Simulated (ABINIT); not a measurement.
# Run report: TiSeS, optical-spectrum calculation (part 1 of 2)

The run: optical-spectrum calculation of TiSeS (P3m1, 3 atoms in the cell). Method and program: Kohn-Sham DFT of a periodic cell, PBEsol, PseudoDojo NC SR PBEsol v0.4.1 standard, no spin polarisation (ABINIT 10.8.3).

The structure derives from a Materials Project entry.

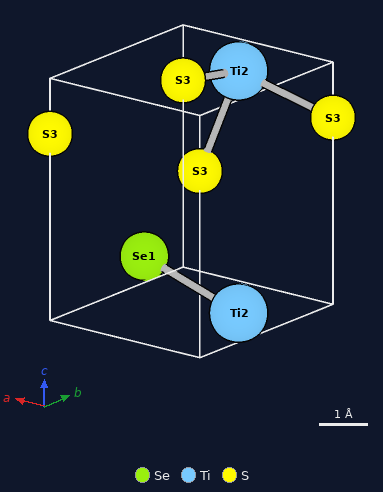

Figure 1. The structure (ball-and-stick view of the cell of the calculation, seen at an oblique angle; atoms are numbered from 1 in the order of the input). An atom can appear more than once, as a periodic image.

### The input
```
# Datasets
ndtset 3

# Pseudopotentials
pp_dirpath "./"
pseudos "Se.upf, Ti.upf, S.upf"

# Structure
acell 3*1.0 Angstrom
rprim
     3.4882679803     0.0000000000     0.0000000000
    -1.7441339901     3.0209286861     0.0000000000
     0.0000000000     0.0000000000     6.1818937500
ntypat 3
znucl 34 22 16
natom 3
typat 1 2 3
xred
            2/3            1/3   0.2432106800
            1/3            2/3   0.9859768000
            0.0            0.0   0.7708135100

# Plane-wave basis
ecut 43.0

# k points
ngkpt 10 10 6
nshiftk 1
shiftk 0.0 0.0 0.5
istwfk *1

# Exchange and correlation
ixc -116133

# Bands and occupations
occopt 3
tsmear 0.05 eV

# SCF cycle
nstep 80

# Output
iomode 3
prteig 0
prtebands 0

# Dataset 1: ground state
nband1 21
tolvrs1 1.0e-12
prtden1 1
prtwf1 0
kptopt1 1

# Dataset 2: empty bands at fixed density
iscf2 -3
getden2 1
nband2 29
nbdbuf2 4
tolwfr2 1.0e-12
nstep2 120
prtden2 0
kptopt2 1

# Dataset 3: wave functions and velocity matrix elements in the full zone
optdriver3 8
wfk_task3 "wfk_optics_fullbz"
getwfk3 2
nband3 25
kptopt3 1
prtevk3 1
inclvkb3 2
```

### File optic.abi
```
&FILES
 ddkfile_1 = 'runo_DS3_1_EVK.nc',
 ddkfile_2 = 'runo_DS3_2_EVK.nc',
 ddkfile_3 = 'runo_DS3_3_EVK.nc',
 wfkfile = 'runo_DS3_WFK.nc'
/
&PARAMETERS
 broadening = 0.003675,
 domega = 0.002,
 maxomega = 0.8,
 scissor = 0.000000,
 tolerance = 0.002
/
&COMPUTATIONS
 num_lin_comp = 2,
 lin_comp = 11,33,
 num_nonlin_comp = 0
/
```

Hardware: 1 thread of AMD EPYC (Zen 3), 32 GiB of memory available, shared host.

Launch command:
```bash
abinit run.abi > log 2>&1
optic optic.abi > optic.log 2>&1
```

### Log
```
.Version 10.8.3 of ABINIT
 DATASET    1 : space group P3 m 1 (#156); Bravais hP (primitive hexag.)
================================================================================
 Values of the parameters that define the memory need for DATASET  1.
     intxc =       0    ionmov =       0      iscf =       7    lmnmax =       6
     lnmax =       6     mgfft =      72  mpssoang =       3    mqgrid =    3449
     natom =       3  nloc_mem =       1    nspden =       1   nspinor =       1
    nsppol =       1      nsym =       6    n1xccc =    2501    ntypat =       3
    occopt =       3   xclevel =       2
       mpw =        5968          nfft =      115200          nkpt =          66
================================================================================
================================================================================

 DATASET    2 : space group P3 m 1 (#156); Bravais hP (primitive hexag.)
================================================================================
 Values of the parameters that define the memory need for DATASET  2.
     intxc =       0    ionmov =       0      iscf =      -3    lmnmax =       6
     lnmax =       6     mgfft =      72  mpssoang =       3    mqgrid =    3449
     natom =       3  nloc_mem =       1    nspden =       1   nspinor =       1
    nsppol =       1      nsym =       6    n1xccc =    2501    ntypat =       3
    occopt =       3   xclevel =       2
       mpw =        5968          nfft =      115200          nkpt =          66
================================================================================
================================================================================

 DATASET    3 : space group P3 m 1 (#156); Bravais hP (primitive hexag.)
================================================================================
 Values of the parameters that define the memory need for DATASET  3.
     intxc =       0    ionmov =       0      iscf =       7    lmnmax =       6
     lnmax =       6     mgfft =      72  mpssoang =       3    mqgrid =    3449
     natom =       3  nloc_mem =       1    nspden =       1   nspinor =       1
    nsppol =       1      nsym =       6    n1xccc =    2501    ntypat =       3
    occopt =       3   xclevel =       2
       mpw =        5968          nfft =      115200          nkpt =          66
================================================================================
================================================================================

--------------------------------------------------------------------------------
------------- Echo of variables that govern the present computation ------------
--------------------------------------------------------------------------------
 -outvars: echo values of preprocessed input variables --------
            acell      1.8897261259E+00  1.8897261259E+00  1.8897261259E+00 Bohr
              amu      7.89600000E+01  4.78800000E+01  3.20660000E+01
             ecut      4.30000000E+01 Hartree
           getden1          0
           getden2          1
           getden3          0
           getwfk1          0
           getwfk2          0
           getwfk3          2
             iscf1          7
             iscf2         -3
             iscf3          7
              ixc     -116133
           jdtset        1    2    3
                       outvar_i_n : Printing only first  50 k-points.
         kptrlatt       10    0    0      0   10    0      0    0    6
          kptrlen      6.59187114E+01
            natom           3
            nband1         21
            nband2         29
            nband3         25
           nbdbuf1          0
           nbdbuf2          4
           nbdbuf3          0
           ndtset           3
            ngfft          40      40      72
             nkpt          66
            nstep1         80
            nstep2        120
            nstep3         80
             nsym           6
           ntypat           3
                       prtocc : prtvol=0, do not print more k-points.
                       prtocc : prtvol=0, do not print more k-points.
                       prtocc : prtvol=0, do not print more k-points.
           occopt           3
        optdriver1          0
        optdriver2          0
        optdriver3          8
           prtden1          1
           prtden2          0
           prtden3          1
        prtebands           0
           prteig           0
           prtevk1          0
           prtevk2          0
           prtevk3          1
            prtwf1          0
            prtwf2          1
            prtwf3          1
            rprim      3.4882679803E+00  0.0000000000E+00  0.0000000000E+00
                      -1.7441339901E+00  3.0209286861E+00  0.0000000000E+00
                       0.0000000000E+00  0.0000000000E+00  6.1818937500E+00
           shiftk      0.00000000E+00  0.00000000E+00  5.00000000E-01
          spgroup         156
           tolvrs1     1.00000000E-12
           tolvrs2     0.00000000E+00
           tolvrs3     0.00000000E+00
           tolwfr1     0.00000000E+00
           tolwfr2     1.00000000E-12
           tolwfr3     0.00000000E+00
           tsmear      1.83746611E-03 Hartree
            typat      1  2  3
         wfk_task1          0
         wfk_task2          0
         wfk_task3          7
                       outvars : Printing only first  50 k-points.
           xangst      1.7441339902E+00  1.0069762287E+00  1.5035025826E+00
                       3.3333267074E-11  2.0139524574E+00  6.0952038176E+00
                       0.0000000000E+00  0.0000000000E+00  4.7650872199E+00
            xcart      3.2959355683E+00  1.9029092875E+00  2.8412081108E+00
                       6.2990745652E-11  3.8058185751E+00  1.1518265897E+01
                       0.0000000000E+00  0.0000000000E+00  9.0047098116E+00
             xred      6.6666666667E-01  3.3333333333E-01  2.4321068000E-01
                       3.3333333333E-01  6.6666666667E-01  9.8597680000E-01
                       0.0000000000E+00  0.0000000000E+00  7.7081351000E-01
            znucl       34.00000   22.00000   16.00000

================================================================================

 chkinp: Checking input parameters for consistency, jdtset=   1.

 chkinp: Checking input parameters for consistency, jdtset=   2.

 chkinp: Checking input parameters for consistency, jdtset=   3.

================================================================================
== DATASET  1 ==================================================================

--- !DatasetInfo
iteration_state: {dtset: 1, }
dimensions: {natom: 3, nkpt: 66, mband: 21, nsppol: 1, nspinor: 1, nspden: 1, mpw: 5968, }
cutoff_energies: {ecut:  43.0, pawecutdg:  -1.0, }
electrons: {nelect:   3.40000000E+01, charge:   0.00000000E+00, occopt:   3.00000000E+00, tsmear:   1.83746611E-03, }
meta: {optdriver: 0, ionmov: 0, optcell: 0, iscf: 7, paral_kgb: 0, }
...

 Real(R)+Recip(G) space primitive vectors, cartesian coordinates (Bohr,Bohr^-1):
 R(1)=  6.5918711  0.0000000  0.0000000  G(1)=  0.1517020  0.0875852  0.0000000
 R(2)= -3.2959356  5.7087279  0.0000000  G(2)=  0.0000000  0.1751704  0.0000000
 R(3)=  0.0000000  0.0000000 11.6820861  G(3)=  0.0000000  0.0000000  0.0856011
 Unit cell volume ucvol=  4.3961090E+02 bohr^3
 Angles (23,13,12)=  9.00000000E+01  9.00000000E+01  1.20000000E+02 degrees

 getcut: wavevector=  0.0000  0.0000  0.0000  ngfft=  40  40  72
         ecut(hartree)=     43.000   => boxcut(ratio)=   2.05566

--- Pseudopotential description ------------------------------------------------
- pspini: atom type   1  psp file is ./Se.upf
  34.00000  16.00000  180301                  znucl, zion, pspdat
12 -116133 2 -1 1198                          pspcod,pspxc,lmax,lloc,mmax
     nproj     2     2     2

- pspini: atom type   2  psp file is ./Ti.upf
  22.00000  12.00000  180301                  znucl, zion, pspdat
12 -116133 2 -1 1586                          pspcod,pspxc,lmax,lloc,mmax
     nproj     2     2     2

- pspini: atom type   3  psp file is ./S.upf
  16.00000   6.00000  180301                  znucl, zion, pspdat
12 -116133 2 -1 1146                          pspcod,pspxc,lmax,lloc,mmax
     nproj     2     2     2

   1.79065172E+03                                ecore*ucvol(ha*bohr**3)
--------------------------------------------------------------------------------

================================================================================

--- !BeginCycle
iteration_state: {dtset: 1, }
solver: {iscf: 7, nstep: 80, nline: 4, wfoptalg: 0, }
tolerances: {tolvrs: 1.00E-12, }
...

     iter   Etot(hartree)      deltaE(h)  residm     vres2
 ETOT  1  -190.31747299214    -1.903E+02 2.021E+00 5.743E+02
 ETOT  2  -189.06248787278     1.255E+00 1.552E-01 2.490E+04
 ETOT  3  -191.55264659768    -2.490E+00 4.594E-02 1.115E+02
 ETOT  4  -191.56169696162    -9.050E-03 2.270E-02 3.605E+01
 ETOT  5  -191.56344211618    -1.745E-03 7.554E-03 3.546E+00
 ETOT  6  -191.56390585033    -4.637E-04 7.363E-03 8.541E-01
 ETOT  7  -191.56395705938    -5.121E-05 3.010E-03 2.939E-02
 ETOT  8  -191.56396245143    -5.392E-06 1.638E-03 7.781E-03
 ETOT  9  -191.56396376779    -1.316E-06 1.808E-03 4.506E-03
 ETOT 10  -191.56396417704    -4.092E-07 1.548E-03 4.821E-04
 ETOT 11  -191.56396426533    -8.829E-08 1.785E-03 1.560E-05
 ETOT 12  -191.56396427479    -9.455E-09 1.244E-03 2.689E-06
 ETOT 13  -191.56396427753    -2.744E-09 1.451E-03 7.793E-07
 ETOT 14  -191.56396427841    -8.819E-10 6.049E-04 2.871E-08
 ETOT 15  -191.56396427871    -3.002E-10 7.423E-04 1.400E-08
 ETOT 16  -191.56396427881    -9.354E-11 5.661E-04 1.001E-10
 ETOT 17  -191.56396427884    -3.175E-11 4.341E-04 1.431E-10
 ETOT 18  -191.56396427885    -1.489E-11 5.521E-04 3.057E-11
 ETOT 19  -191.56396427886    -1.933E-12 4.140E-04 1.443E-13

 At SCF step   19       vres2   =  1.44E-13 < tolvrs=  1.00E-12 =>converged.

 Cartesian components of stress tensor (hartree/bohr^3)
  sigma(1 1)=  1.19300743E-04  sigma(3 2)=  0.00000000E+00
  sigma(2 2)=  1.19300743E-04  sigma(3 1)=  0.00000000E+00
  sigma(3 3)=  4.21358597E-05  sigma(2 1)= -1.55332671E-13
```

Run time: the ABINIT run behind this (3 atoms in its input) took 15 min on one thread of AMD EPYC 7R43 (Zen 3). The machine was shared, so the time is rough.
